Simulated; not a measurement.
Hf2Si3O4 (interface cell)

```
CELL_PARAMETERS angstrom
5.47009 0.00000 0.00000
0.00000 5.47009 0.00000
0.00000 0.00000 20.29346
ATOMIC_POSITIONS crystal
Si 0.18389 0.11349 0.03213
Si 0.49079 0.80107 0.03521
Si 0.34497 0.44671 0.09426
Si 0.83912 0.95891 0.09245
Si 0.60766 0.21124 0.16360
Si 0.07414 0.68911 0.15725
Si 0.85566 0.45071 0.23470
Si 0.33708 0.93820 0.22217
Si 0.12265 0.19829 0.29644
Si 0.60151 0.72532 0.29542
Si 0.49576 0.34667 0.33997
Si 0.80435 0.02240 0.36079
O 0.87984 0.89938 0.42947
O 0.89053 0.39152 0.46973
O 0.37325 0.87577 0.47366
Hf 0.65276 0.64525 0.50313
Hf 0.11608 0.11158 0.50461
O 0.82966 0.92848 0.55078
O 0.38031 0.38443 0.53341
O 0.73590 0.53062 0.60534
O 0.20782 0.04442 0.60857
Hf 0.94300 0.81202 0.64206
Hf 0.45511 0.30955 0.63314
O 0.65861 0.02187 0.67817
O 0.19990 0.54563 0.67133
O 0.54879 0.39914 0.74158
O 0.01664 0.87515 0.74637
Hf 0.26402 0.60500 0.77183
Hf 0.74235 0.10499 0.77550
O 0.47019 0.88648 0.81675
O 0.00392 0.36765 0.80462
O 0.39155 0.46823 0.87602
O 0.85868 0.00664 0.87957
Hf 0.62278 0.73547 0.90707
Hf 0.08744 0.28206 0.90405
O 0.87986 0.52542 0.94046
```

The calculation used an electronic-structure code, DFT PBE, scalar-relativistic, plane waves, PAW.

Q: Predict the valence pseudo-density and electron localisation function between the atoms.

A: Hf–Si (2.72 Å): the density is about 0.42 e/Å³ at the midpoint; the ELF peaks at about 0.95 in the valence shell of Si, 1.0 Å from its nucleus, and is about 0.75 at the midpoint.
Hf–O (2.02 Å): ρ is about 0.92 e/Å³ halfway; the ELF peaks at about 0.80 in the valence shell of O, 0.6 Å from its nucleus, and drops to about 0.20 between the two atoms: no shared electron pair shows on this line.
Hf–O (2.07 Å): ρ at the midpoint is about 0.8 e/Å³; the ELF peaks at about 0.80 in the valence shell of O, 0.6 Å from its nucleus, and drops to about 0.20 between the two atoms (no localised pair shows between them).

Q: Does the calculation make it a metal, or give it a gap?

A: It is gapped, with a Kohn–Sham gap of 0.40 eV on the k-point mesh, an upper bound to the gap of this method.

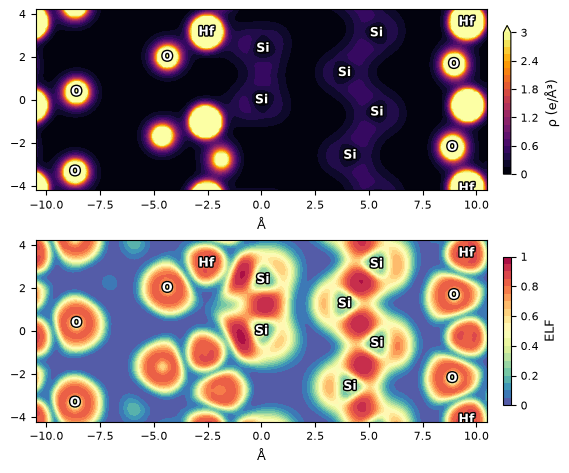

Computed valence pseudo-density and electron localisation function on the (110) plane of the calculation cell, in this order. Atoms just off the plane (Hf, 0.3 Å away and O, 0.3 Å away) can leave unmarked features too.

In a PAW calculation such maps are meaningful between the atoms, not at the nuclei.

Timing: the PBE cell relaxation behind this (36 atoms in its input) took 13 min on 8 threads of Intel Xeon 6975P-C (Granite Rapids), with a peak memory of 5.4 GiB. The command was `dft run input.yaml --threads 8 --pin off --max-ram 20480MiB --backend cpu --events-out ev --progress --plain --runs-dir out`. The host was shared, so the time is rough. The program was a development build.
